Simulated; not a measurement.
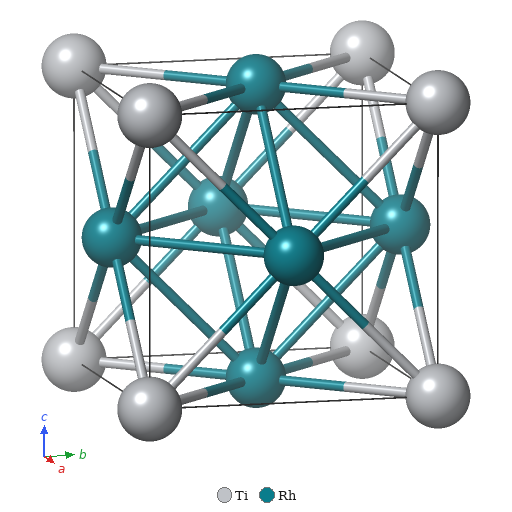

System: TiRh₃, space group Pm-3m (No. 221). The picture shows the conventional cell.

Starting cell:
```
CELL_PARAMETERS angstrom
3.82200 0.00000 0.00000
0.00000 3.82200 0.00000
0.00000 0.00000 3.82200
ATOMIC_POSITIONS crystal
Ti 0.00000 0.00000 0.00000
Rh 0.00000 0.50000 0.50000
Rh 0.50000 0.00000 0.50000
Rh 0.50000 0.50000 0.00000
```

Computed with an electronic-structure code: volume and cell lengths of one structure relaxed by several density functionals; plane waves with PAW datasets, Γ-centred k mesh. All runs: no spin polarisation.

- occupations: Gaussian
- smearing width: 0.1 eV

The space group named is that of the starting cell.

What does the calculation give for the volume by functional? The cases: PBE+D3(BJ); LDA; PBE.

LDA gives 13.402 Å³/atom, PBE+D3(BJ) 13.791 Å³/atom and PBE 14.249 Å³/atom.

| functional | volume (Å³/atom) |
| --- | --- |
| PBE+D3(BJ) | 13.791 |
| LDA | 13.402 |
| PBE | 14.249 |

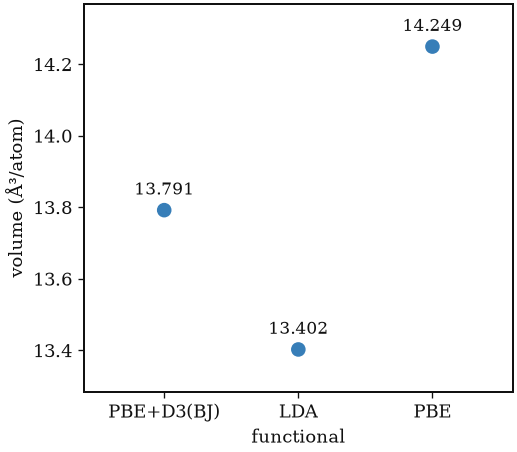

Cost: 3 of the runs behind this (inputs of 4 atoms) took 26 to 31 s of wall time each, on one thread of Intel Xeon Platinum 8559C (Emerald Rapids), where recorded. Some hosts were shared, so the times are rough. The program was a development build.
